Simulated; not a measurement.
In₂SbAs. A set of calculations on one system.

Space group R3m. No gap opens at this level; semilocal functionals can close small gaps. The cell comes from a database of computed structures, not from a measurement.

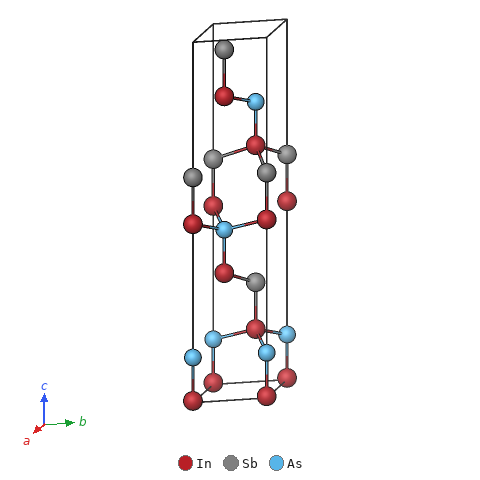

The conventional cell.

The calculation's input:

```
crystal:
  lattice:
    - [-2.2698330372, 3.9314661452, 0.0]
    - [-4.5396660744, 0.0, 0.0]
    - [-2.2698330372, 1.3104887151, 7.4013705548]
  atoms:
    - { symbol: In, position: [0.004911, 0.004911, 0.985267] }
    - { symbol: In, position: [0.495133, 0.495133, 0.514601] }
    - { symbol: Sb, position: [0.624691, 0.624691, 0.125927] }
    - { symbol: As, position: [0.125265, 0.125265, 0.624205] }
basis:
  ecutwfc: 500
  fft_grid_basis: typed
kpoints:
  mp_grid: { grid: [9, 9, 10] }
hamiltonian:
  xc: r2scan
scf:
  occupations: { method: gaussian, width: 0.05 }
output:
  forces: true
  stress: true
  eigenvalues: true
  bader: true
  write_density: true
  volumetric_format: npy
  elf: true
```

Run with:

```sh
dft run input.yaml --threads 2 --pin off --max-ram 4096MiB --backend cpu --events-out ev --progress --plain --runs-dir out
```

The picture shows the conventional cell (a = 4.54 Å, b = 4.54 Å, c = 22.20 Å, α = 90.00°, β = 90.00°, γ = 120.00°).

Method: DFT r2SCAN, scalar-relativistic, plane waves, PAW.

Core electrons are frozen (PAW), so the maps are meaningful between the atoms, not at the nuclei.

Part 1: Bonding charge

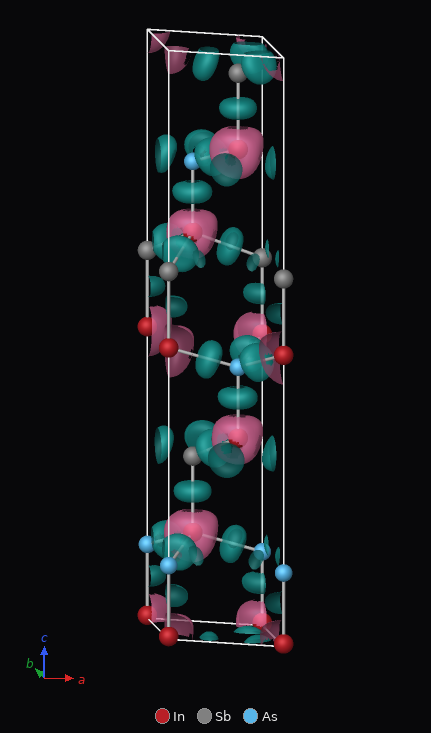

*Density of the crystal less the sum of free-atom densities: teal surfaces at +0.04 and pink ones at −0.04 e/Å³, in the conventional cell seen slightly off an axis (the regions close to the nuclei are left out). Cores are masked to 0.9 Å (In), 0.9 Å (Sb) and 0.8 Å (As).*

> Read the map: where is density gained and where lost?

As–In (2.67 Å): Δρ is +0.1 e/Å³ at the midpoint, with a peak of 0.12 e/Å³ 1.1 Å from As: a build-up of bond charge.
- In–Sb (2.82 Å): Δρ is +0.1 e/Å³ at the midpoint, where it peaks: a build-up of bond charge.
- Over the whole cell, outside the masked cores, the largest gain, 0.12 e/Å³, lies 1.2 Å from an arsenic nucleus and 1.5 Å from an indium one, and the largest loss lies at the edge of the masked core of In.
- In all about 0.27 e an atom is rearranged against the free atoms.
- Bader charges: In +0.59 to +0.76, Sb −0.55 and As −0.80 e.

Part 2: Change of volume

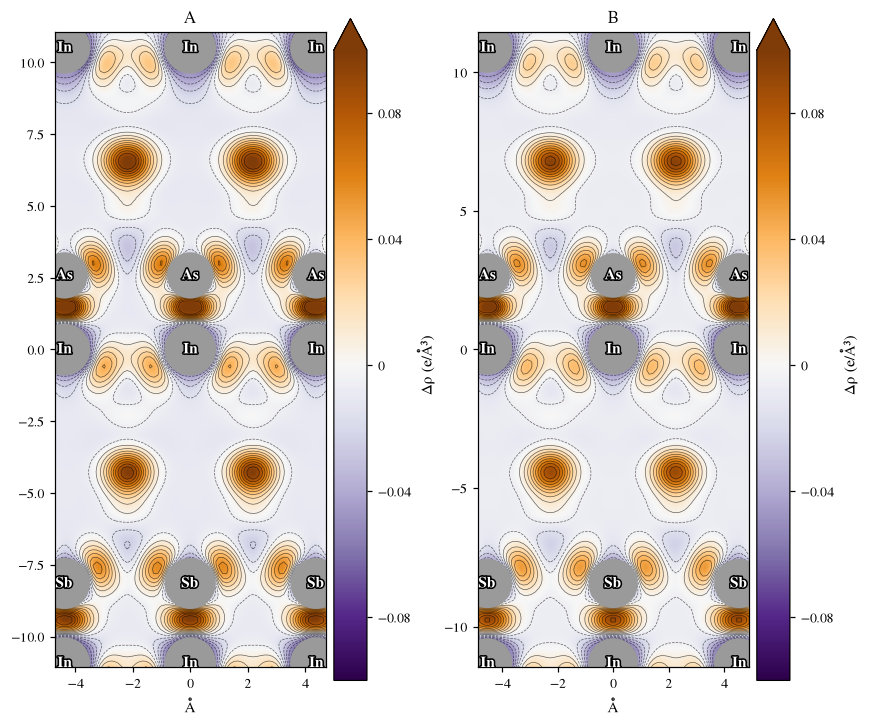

In₂SbAs: deformation density on the (010) plane of the conventional cell at two volumes, with the same fractional coordinates and one colour scale. Grey discs cover the cores. Panel A has 90 % of the volume of panel B.

> What changes between the database cell and the scaled one?

From B to A, As–In goes from 2.67 to 2.58 Å, and Δρ at its midpoint from +0.1 to +0.11 e/Å³. From B to A, In–Sb goes from 2.82 to 2.72 Å, and Δρ at its midpoint from +0.095 to +0.105 e/Å³. The pressure is −1.7 GPa in B and 4.0 GPa in A. Bader charges in B: In +0.59 to +0.76, Sb −0.55 and As −0.80 e; in A: In +0.58 to +0.78, Sb −0.54 and As −0.82 e. The rearranged charge is 0.27 e an atom in B and 0.27 e in A.

Part 3: Moving an atom

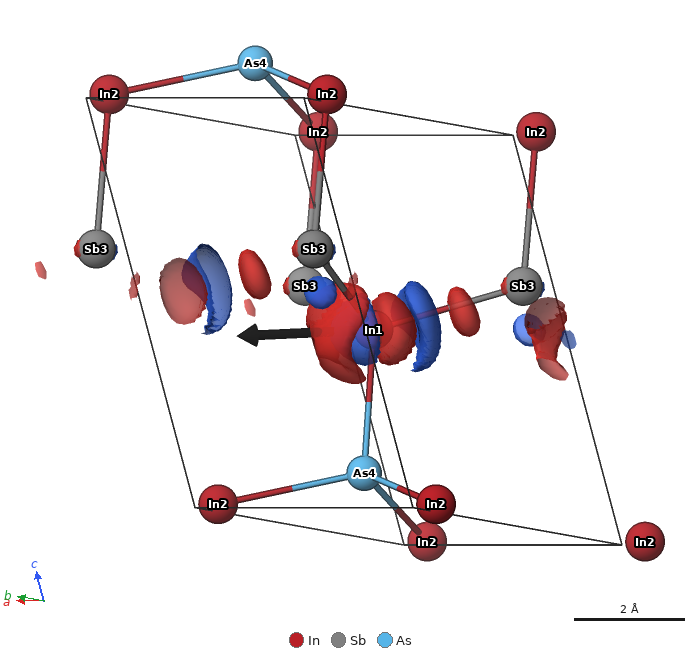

In1 was moved by 0.05 Å roughly along [1 2 0] in the axes of the cell drawn (arrow, not to scale). Change of the density less the rigid motion of the neutral atom's own density: blue surfaces at +0.003 and red ones at −0.003 e/Å³, in the cell of the calculation (origin moved) seen at an oblique angle.

> Describe the electronic response.

About 0.03 e is rearranged in the cell. Outside the cores the largest gain, 0.010 e/Å³, lies 1.0 Å from an indium nucleus, and the largest loss lies at the edge of the masked core of In.

> How much does the computed force on the atom change?

The force on it changes by 0.31 eV/Å along the move, against it: a stiffness of about 6.1 eV/Å² for this sublattice shift.

Part 4: Taking out a sublattice

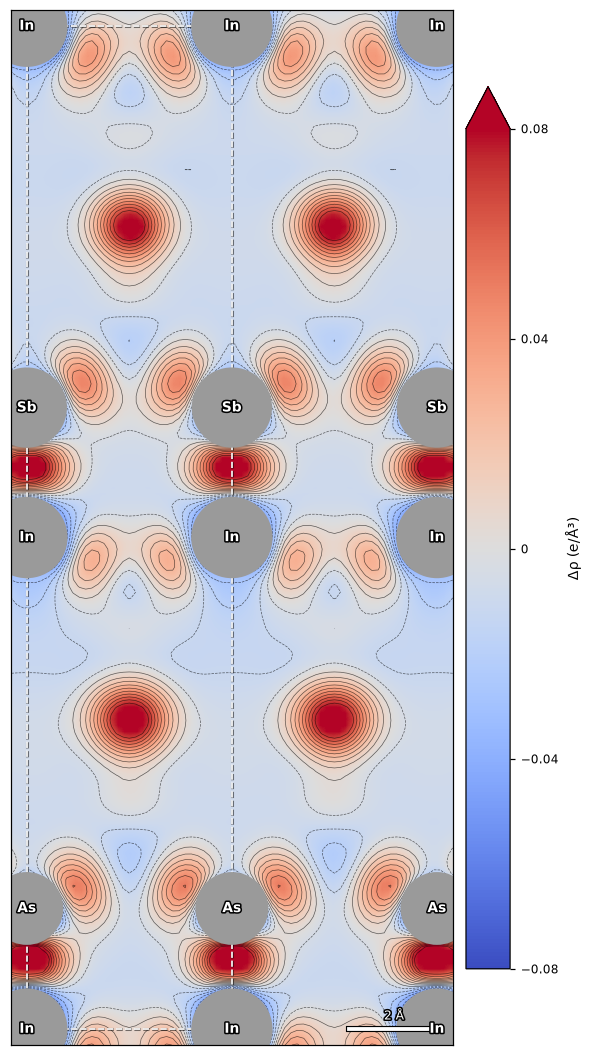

Density of the crystal less the densities of its In sublattice and of the rest (Sb and As), each computed alone with the atoms in place (the rest with spin, the In sublattice without): a map on the (010) plane of the conventional cell, with grey discs over the atomic cores. Cores are masked to 0.9 Å (In), 0.9 Å (Sb) and 0.8 Å (As).

> What does the difference density show?

Over the whole cell, outside the masked cores, the largest gain, 0.12 e/Å³, lies 1.2 Å from an arsenic nucleus and 1.5 Å from an indium one, and the largest loss lies at the edge of the masked cores of In and As.
About 0.5 e is rearranged for each In atom.
By Bader's partition In carries +0.68 e, so it gives electrons to the rest.

> How much energy binds the In sublattice to the rest, with both frozen?

E(crystal) − E(In sublattice) − E(rest) is −4.3 eV for each In atom (negative: bound). The references are the frozen sublattices, not the elements, so this isn't a formation energy. A moment in a sublattice run without spin would make it less negative.

Part 5: Putting it together

Charge passes from In (Pauling electronegativity 1.78, the largest loss an atom) to As (2.18, the largest gain), the direction that the scale predicts; the Bader charges fall short of whole formal charges, as they usually do. The two pressures give a mean stiffness −ΔP/Δln V of about 54 GPa over this range, with the atoms held at their fractional positions.

Cost: 5 timed runs behind this (inputs of 2 to 4 atoms) needed 17 s to 2.3 min of wall time each (median 65 s), on 2 threads of Intel Xeon 6975P-C (Granite Rapids). The hosts were shared, so the times are rough. The program was a development build.
